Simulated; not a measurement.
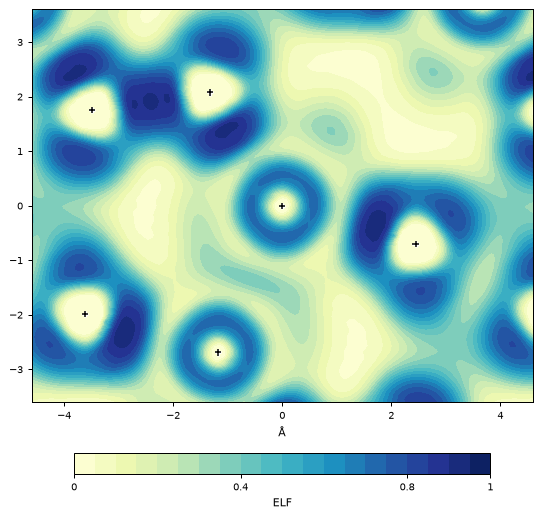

The ELF on a plane through atoms (crosses mark nuclei in the plane).

These are results of an electronic-structure code, Kohn-Sham DFT of a periodic cell, r2SCAN, built-in PAW, not measurements.

Candidates:
A. ZrTiN$_{2}$, a = 3.20 Å, b = 3.20 Å, c = 4.52 Å, α = 90.00°, β = 90.00°, γ = 90.00°. Space group P4/mmm; a structure from a database of computed crystals, not necessarily the ambient phase; computed pressure about −14 GPa in this cell.
B. P$_{2}$W, a = 8.49 Å, b = 3.19 Å, c = 7.47 Å, α = 90.00°, β = 119.25°, γ = 90.00°. Space group C2/m.
C. Si, a = 6.65 Å, b = 6.65 Å, c = 3.84 Å, α = 90.00°, β = 90.00°, γ = 90.00°. Space group I4/mmm; a structure from a database of computed crystals, not necessarily the ambient phase.

Which system is this?

Answer. Candidate B: P$_{2}$W on the (010) plane of the conventional cell, which holds W and P. P–P (2.19 Å): the ELF peaks at about 0.90 between the atoms. P–W (2.47 Å): the ELF peaks at about 0.90 in the valence shell of P, 0.7 Å from its nucleus, and is about 0.55 at the midpoint.

Wall-clock times: r2SCAN single point (4 atoms), 6.2 s on 2 threads of Arm Neoverse V1; r2SCAN band structure (4 atoms), 14 s on one thread of Intel Xeon at 2.3 GHz; r2SCAN cell relaxation (6 atoms), 96 s on 2 threads of Arm Neoverse V2. Each time covers all that its run computed. The hosts were shared, so the times are rough. The program was a development build.
